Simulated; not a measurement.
Bi2Se3: band-structure calculation (part 1 of 2)

The run: band-structure calculation of Bi2Se3 (20 atoms in the cell). Method and program: DFT PBEsol, scalar-relativistic, plane waves, PAW, no spin polarisation.

The structure derives from an entry of the Crystallography Open Database. Figures and captions count atoms from 1; the log counts them from 0 in places.

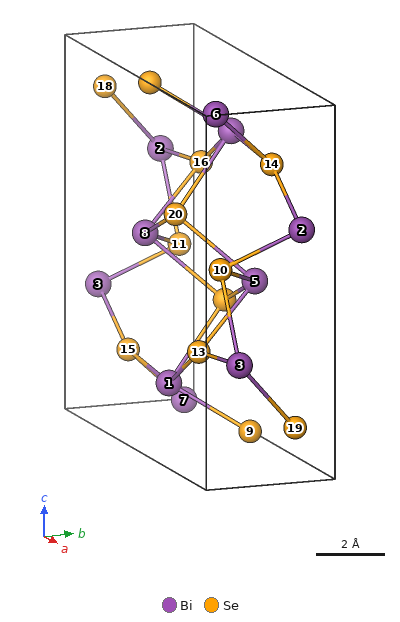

The input geometry (ball-and-stick view of the cell of the calculation, seen slightly off an axis; atoms are numbered from 1 in the order of the input).

The input
```yaml
crystal:
  lattice:
    - [11.7123349399, 0.0, 0.0]
    - [0.0, 4.1048277663, 0.0]
    - [0.0, 0.0, 11.4135857813]
  atoms:
    - { symbol: Bi, position: [0.5078958278, 0.25, 0.1721097075] }
    - { symbol: Bi, position: [0.9921041722, 0.75, 0.6721097075] }
    - { symbol: Bi, position: [0.0078958278, 0.25, 0.3278902925] }
    - { symbol: Bi, position: [0.4921041722, 0.75, 0.8278902925] }
    - { symbol: Bi, position: [0.6601793866, 0.75, 0.4631479898] }
    - { symbol: Bi, position: [0.8398206134, 0.25, 0.9631479898] }
    - { symbol: Bi, position: [0.1601793866, 0.75, 0.0368520102] }
    - { symbol: Bi, position: [0.3398206134, 0.25, 0.5368520102] }
    - { symbol: Se, position: [0.626806264, 0.75, 0.0539864387] }
    - { symbol: Se, position: [0.873193736, 0.25, 0.5539864387] }
    - { symbol: Se, position: [0.126806264, 0.75, 0.4460135613] }
    - { symbol: Se, position: [0.373193736, 0.25, 0.9460135613] }
    - { symbol: Se, position: [0.7193753355, 0.25, 0.3011372941] }
    - { symbol: Se, position: [0.7806246645, 0.75, 0.8011372941] }
    - { symbol: Se, position: [0.2193753355, 0.25, 0.1988627059] }
    - { symbol: Se, position: [0.2806246645, 0.75, 0.6988627059] }
    - { symbol: Se, position: [0.4454718134, 0.75, 0.366505301] }
    - { symbol: Se, position: [0.0545281866, 0.25, 0.866505301] }
    - { symbol: Se, position: [0.9454718134, 0.75, 0.133494699] }
    - { symbol: Se, position: [0.5545281866, 0.25, 0.633494699] }
basis:
  ecutwfc: 420
kpoints:
  mp_grid: { grid: [4, 8, 4] }
  band_path:
    path:
      - [[0.0, 0.0, 0.0], [0.5, 0.0, 0.0], [0.5, 0.5, 0.0], [0.0, 0.5, 0.0], [0.0, 0.0, 0.0], [0.0, 0.0, 0.5], [0.5, 0.0, 0.5], [0.5, 0.5, 0.5], [0.0, 0.5, 0.5], [0.0, 0.0, 0.5]]
      - [[0.5, 0.0, 0.0], [0.5, 0.0, 0.5]]
      - [[0.0, 0.5, 0.0], [0.0, 0.5, 0.5]]
      - [[0.5, 0.5, 0.0], [0.5, 0.5, 0.5]]
    npoints: 10
hamiltonian:
  xc: pbesol
scf:
  occupations: { method: gaussian, width: 0.02 }
  n_extra_bands: 50
output:
  forces: true
  stress: true
  eigenvalues: true
  populations: true
  dos: { projected: true, de: 0.02, nscf_kmesh: { grid: [6, 12, 6] } }
  bader: false
  write_density: true
  write_potential: true
  elf: true
  volumetric_format: npy
```

Run on 8 threads of AMD EPYC (Zen 3), 189 GiB of memory available, shared host.

Launched with:
```bash
dft run input.yaml --threads 8 --pin off --max-ram 22528MiB --backend cpu --events-out ev --progress --plain --runs-dir out
```

The program's output
```
scf.n_extra_bands = 50 over 156 filled bands (N_el = 312.0): the run solves 206 bands
Engine: dft, x86_64-unknown-linux-gnu
Pseudopotentials: kind: paw
Pseudopotential: Bi, paw, valence charge 15, recommended cutoff 420 eV (normal), Bi.paw
Pseudopotential: Se, paw, valence charge 16, recommended cutoff 420 eV (normal), Se.paw
Functional definition: PBEsol
  exchange = pbesol_x
  correlation = pbesol_c
Crystal: 20 atoms, lattice volume = 548.732 Å³
Basis set: ecut = 420 eV, 10725 PW (Γ), exchange–correlation on 160×60×160 points (8 copies of the dense FFT grid, shifted against one another)
Bands: 206, of which v1, the nominal top of the filled ones, is band 156 counted from 1 (155 counted from 0)
Symmetry: 8 space group operations
Space group: Pnma (ITA 62), of the structure as read, at distance tolerance 8.2e-5 Å
k-points: 45 of 128
Non-local potential: Bi, projectors of the file, l = 0: 2, l = 1: 2, l = 2: 2, l = 3: 2
Non-local potential: Se, projectors of the file, l = 0: 2, l = 1: 2, l = 2: 3, l = 3: 1
PAW form: soft (Blöchl's): semilocal exchange-correlation on the pseudo side does not see the compensation charge
PAW frozen core: Bi, regenerated for the run's functional, and the local potential with it (the file was generated under x = pbe(κ = 0.804, μ = 0.2195149727645171), c = pbe(β = 0.06672455060314922))
PAW frozen core: Se, regenerated for the run's functional, and the local potential with it (the file was generated under x = pbe(κ = 0.804, μ = 0.2195149727645171), c = pbe(β = 0.06672455060314922))
PAW one-centre angular grid: Bi, 590 points (default); XC on 64 Gauss nodes
PAW one-centre angular grid: Se, 590 points (default); XC on 64 Gauss nodes
Initial density: superposition of atomic densities (neutral atoms: chi_scale 0, normalization atom), corrected by the library's trained network
Initial wavefunctions: pseudopotential atomic-orbital guess
Functional: x = pbesol(κ = 0.804, μ = 0.12345679012345678), c = pbesol(β = 0.046)
SCF iter   1: F=—  HF=-163033.758471 eV  |F-HF|=—  |Δ(HF+E_count)|=         —  Δρ=2.92e-3  dr2=7.54e-2  ethr=1.77e-3  ⟨swp⟩=6.0  Hψ=35631  notcnv=0  defer=882
preconditioner: auto → Resta (q_TF=auto, 2.483 Å⁻¹)  ε∞=3.3  [insulator: Δε(μ)=0.870 eV  Ē_g=11.128 eV  σ=0.020 eV  W_gap=1.00  n_scr=150 (ndim 8)  ℏωp=16.8 eV  f_vac=0.027  D(μ)=0.00/eV (n_scr^D=0)  ε∞_Penn≈3.3]
SCF iter   2: F=—  HF=-163033.731436 eV  |F-HF|=—  |Δ(HF+E_count)|=   2.70e-2  Δρ=1.26e-3  dr2=7.92e-3  ethr=2.42e-5  ⟨swp⟩=2.9  Hψ=17339  notcnv=0  defer=1978
SCF iter   3: F=—  HF=-163033.730675 eV  |F-HF|=—  |Δ(HF+E_count)|=   7.61e-4  Δρ=4.91e-4  dr2=1.17e-3  ethr=2.54e-6  ⟨swp⟩=2.0  Hψ=11004  notcnv=0  defer=1978
SCF iter   4: F=—  HF=-163033.730894 eV  |F-HF|=—  |Δ(HF+E_count)|=   2.19e-4  Δρ=1.42e-4  dr2=8.18e-5  ethr=3.74e-7  ⟨swp⟩=2.0  Hψ=9253  notcnv=0  defer=1978
SCF iter   5: F=—  HF=-163033.731048 eV  |F-HF|=—  |Δ(HF+E_count)|=   1.53e-4  Δρ=2.21e-5  dr2=3.55e-6  ethr=2.62e-8  ⟨swp⟩=2.0  Hψ=12848  notcnv=0  defer=1978
SCF iter   6: F=—  HF=-163033.731047 eV  |F-HF|=—  |Δ(HF+E_count)|=   3.07e-7  Δρ=9.97e-6  dr2=7.43e-7  ethr=1.14e-9  ⟨swp⟩=2.0  Hψ=14312  notcnv=0  defer=1978
SCF iter   7: F=—  HF=-163033.731048 eV  |F-HF|=—  |Δ(HF+E_count)|=   2.84e-7  Δρ=4.24e-6  dr2=2.05e-7  ethr=2.38e-10  ⟨swp⟩=2.0  Hψ=13772  notcnv=0  defer=1978
SCF iter   8: F=-163033.731048 eV  HF=-163033.731048 eV  |F-HF|=5.85e-9  |Δ(HF+E_count)|=   5.88e-9  Δρ=1.27e-6  dr2=1.22e-8  ethr=3.21e-11  ⟨swp⟩=17.4  Hψ=78799  notcnv=0
SCF 1 converged in 8 iterations: F = -163033.731048 eV  dr2 = 1.22e-8
  greatest PAW one-centre occupation: 1.000 electrons in one spin orbital (limit 2), on the Se atom at site 15 (counted from 0), in its partial waves of l = 2
NSCF: frozen V_eff on 124 k-points
NSCF: frozen V_eff on 112 k-points
SCF converged after 8 iterations
Free energy (F): -163033.731048 eV
Harris-Foulkes:  -163033.731048 eV  (|F-HF|=5.85e-9)
Internal energy: -163033.731048 eV  (E = F + TS)
E sigma→0 (E₀):  -163033.731048 eV
Fermi energy:    9.455227 eV
--- Per-component energies (eV) ---
  E_band       = -5252.532422
  E_kinetic    = 3834.993487
  E_local      = -40853.106466  (includes V_loc(G=0)·N_el)
  E_nonlocal   = -2600.769986
  E_hartree    = 18193.231864
  E_xc         = -2447.431492
  E_vxc        = -2335.769106  (∫ρ·V_xc dr)
  E_paw        = -106487.846687  (= ΣΔE_a)
  E_vpaw       = 315.666837  (= ΣTr[D̂ρ^β])
  E_aug_tail   = -0.010783  (compensation charges beyond the density's cutoff)
  E_ewald      = -32685.610407
  E_core_change = 12.819423  (= ΣΔE_core)
  E_smearing   = -0.000000  (= −TS)
  E_closure    = -0.000000  (closes the sum)
  Σ components = -163033.731048   (vs F -163033.731048, Δ=0.00e0)
--- Forces (eV/Å), atoms counted from 1 ---
  atom   1  Bi    -0.00297269     0.00000000    -0.00195896
  atom   2  Bi     0.00297269     0.00000000    -0.00195896
  atom   3  Bi    -0.00297269     0.00000000     0.00195896
  atom   4  Bi     0.00297269     0.00000000     0.00195896
  atom   5  Bi     0.00116342     0.00000000     0.00368605
  atom   6  Bi    -0.00116342     0.00000000     0.00368605
  atom   7  Bi     0.00116342     0.00000000    -0.00368605
  atom   8  Bi    -0.00116342     0.00000000    -0.00368605
  atom   9  Se    -0.00064251     0.00000000    -0.00008878
  atom  10  Se     0.00064251    -0.00000000    -0.00008878
  atom  11  Se    -0.00064251     0.00000000     0.00008878
  atom  12  Se     0.00064251    -0.00000000     0.00008878
  atom  13  Se     0.00178697     0.00000000    -0.00114358
  atom  14  Se    -0.00178697     0.00000000    -0.00114358
  atom  15  Se     0.00178697     0.00000000     0.00114358
  atom  16  Se    -0.00178697     0.00000000     0.00114358
  atom  17  Se    -0.00130778     0.00000000     0.00090442
  atom  18  Se     0.00130778     0.00000000     0.00090442
  atom  19  Se    -0.00130778     0.00000000    -0.00090442
  atom  20  Se     0.00130778     0.00000000    -0.00090442
  max |Σ_I F_I| component: 2.17e-19 eV/Å
--- Stress (GPa, compression-positive) ---
        0.003159      -0.000000      -0.000000
       -0.000000       0.005146       0.000000
       -0.000000       0.000000       0.003557
  P = ⅓ Tr σ = 0.0040 GPa (0.040 kbar)
--- Band table (eV; the first three rows and the last of 45) ---
  k-point 0: bands = ["-38.0015", "-38.0015", "-38.0015", "-38.0015", "-37.9941", "-37.9941", "-37.9939", "-37.9939", "-37.9703", "-37.9703", "-37.9701", "-37.9701", "-37.9563", "-37.9563", "-37.9563", "-37.9563", "-37.9551", "-37.9551", "-37.9551", "-37.9551", "-37.9445", "-37.9445", "-37.9444", "-37.9444", "-37.9392", "-37.9391", "-37.9391", "-37.9391", "-37.9387", "-37.9387", "-37.9387", "-37.9387", "-37.9380", "-37.9380", "-37.9380", "-37.9380", "-37.9321", "-37.9321", "-37.9321", "-37.9321",
      "-37.9308", "-37.9308", "-37.9308", "-37.9308", "-37.9275", "-37.9275", "-37.9275", "-37.9275", "-37.8688", "-37.8688", "-37.8688", "-37.8688", "-37.8649", "-37.8649", "-37.8646", "-37.8646", "-37.8477", "-37.8477", "-37.8477", "-37.8477", "-13.6861", "-13.6851", "-13.6813", "-13.6810", "-13.6796", "-13.6782", "-13.6759", "-13.6750", "-13.6726", "-13.6725", "-13.6701", "-13.6700", "-13.6596", "-13.6593", "-13.6584", "-13.6567", "-13.6552", "-13.6548", "-13.6541", "-13.6514",
      "-13.6514", "-13.6513", "-13.6498", "-13.6496", "-13.6485", "-13.6475", "-13.6469", "-13.6460", "-13.6436", "-13.6434", "-13.6387", "-13.6379", "-13.6348", "-13.6340", "-13.6299", "-13.6297", "-13.6291", "-13.6289", "-13.6287", "-13.6287", "-5.1968", "-4.7295", "-4.3739", "-4.3477", "-4.2916", "-3.9149", "-3.5433", "-3.3645", "-3.2680", "-2.8942", "-2.8885", "-2.8439", "-1.0830", "-1.0118", "-0.8446", "-0.6174", "-0.5734", "-0.3406", "0.3252", "0.9837",
      "4.2741", "4.8301", "5.1130", "5.1713", "5.8156", "5.8204", "5.8289", "5.8324", "6.1715", "6.3899", "6.5720", "6.6925", "6.7065", "6.7228", "6.8800", "6.9041", "6.9234", "7.2969", "7.3224", "7.3235", "7.5317", "7.6879", "7.7968", "7.9115", "7.9728", "8.0899", "8.1127", "8.2781", "8.3256", "8.3344", "8.3531", "8.3779", "8.6169", "8.6889", "8.8655", "8.9550", "9.9587", "10.3697", "10.4247", "10.7144",
      "10.9451", "11.0039", "11.1255", "11.2953", "11.4513", "11.4890", "11.7775", "11.7900", "11.7946", "12.0476", "12.0504", "12.0890", "12.2049", "12.3351", "12.6109", "12.6178", "13.2250", "13.5737", "13.5970", "13.6953", "14.0038", "14.0834", "15.0083", "15.1584", "15.2527", "15.5696", "15.6282", "16.4423", "16.5596", "16.5653", "16.6238", "16.7232", "16.8579", "16.9226", "17.1298", "17.3145", "17.3288", "17.5031", "17.5733", "17.5736",
      "17.7240", "18.0260", "18.0880", "18.2848", "18.3018", "18.3680"]
```

Run time: the PBEsol single point behind this (20 atoms in its input) needed 11 min on 8 threads of AMD EPYC (Zen 3). The machine was shared with other jobs. The program was a development build.
